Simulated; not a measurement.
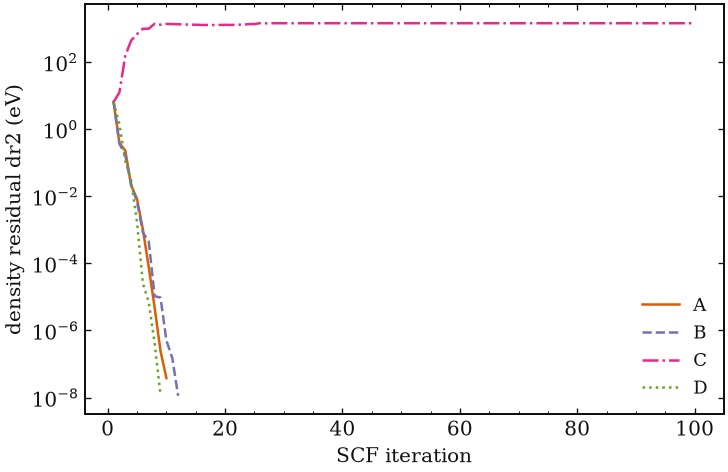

Several SCF runs on one cell, each with SCF settings of its own.
The run: MnS (F-43m, 2 atoms in the cell), by DFT, PBE, PAW, plane waves, scalar-relativistic; cutoff 420 eV, 7×7×7 k-mesh, Fermi–Dirac smearing of 0.05 eV, collinear spins.

A: default SCF settings
B: Broyden, beta 0.4, magnetisation mixing 0.4
C: linear mixing, beta 1.0, Kerker
D: MSR1 mixing, preconditioner none

Question: How did each run end?

Answer: Run D converged in 9 iterations. Run A converged in 10 iterations. Run B converged in 12 iterations. Run C stopped unconverged after 100 (the residual grew by about 2 orders of magnitude and ended in a two-step oscillation of the energy, not drawn).

The converged runs agree in energy within 1 meV per atom.

Run times: 4 timed runs behind this (inputs of 2 atoms; 1 unconverged or failed) lasted 1.8 to 39 s of wall time each, on 2 threads of Arm Neoverse V1. The hosts were shared, and the program was a development build.
